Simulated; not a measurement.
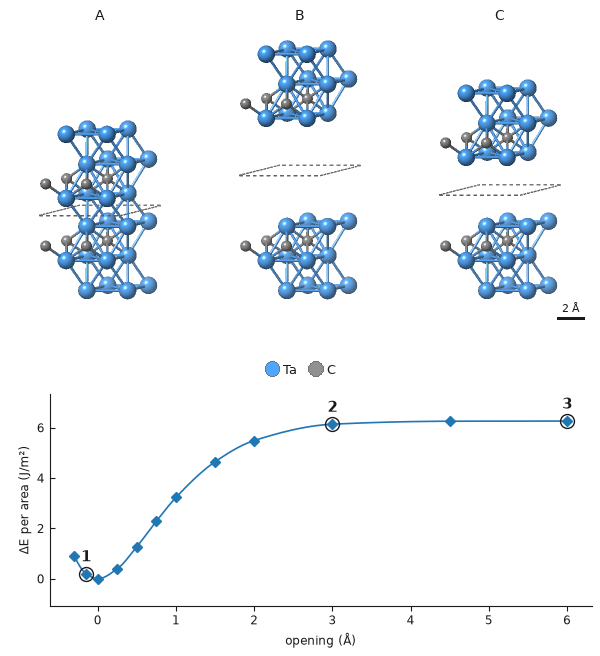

A crystal of Ta2C (P-3m1): the crystal is pulled apart rigidly along the normal of the (0 0 1) plane of the conventional cell, at a cut between a plane of Ta below and one of Ta above, 2.43 Å apart. One cut stands in each cell, which starts 9.8 Å high; nothing is relaxed, and the dashed outline marks the cut. The frames are shuffled; the numbered points of the plot belong to them. Style: ball-and-stick. Shown: the layers on both sides of the cut, from the side, nearly along the cut plane.

The calculation used DFT PBEsol, scalar-relativistic, plane waves, PAW. Set-up: plane-wave cutoff 420 eV; k-point mesh 17 × 17 × 5; occupations gaussian; smearing width 0.15 eV; no spin polarisation. Energies (free energies at the smearing named) are counted from the relaxed crystal.

Match the frames to the points.

Point 1 is frame A (the opening −0.15 Å, 0.20 J/m²); 2 is frame C (the opening 3.00 Å, 6.14 J/m²); 3 is frame B (the opening 6.00 Å, 6.26 J/m²). At the widest opening, 6.00 Å, the energy has risen by 6.26 J/m², where the curve has levelled off: this is the ideal work of separation, the sum of the two unrelaxed surface energies of a slab 9.8 Å thick. The steepest rise lies between 0.50 Å and 0.75 Å, with a mean traction of about 40 GPa. Pressing the cut together by 0.30 Å costs 0.91 J/m².

Run times: 12 of the runs behind this (PBEsol single point; inputs of 6 atoms) needed 8.8 to 20 s of wall time each (median 13 s), on 2 threads of Intel Xeon Platinum 8259CL (Skylake/Cascade Lake). Launch command: `dft run input.yaml --threads 2 --pin off --max-ram 5120MiB --backend cpu --events-out ev --progress --plain --runs-dir out`. The hosts were shared, and the program was a development build.
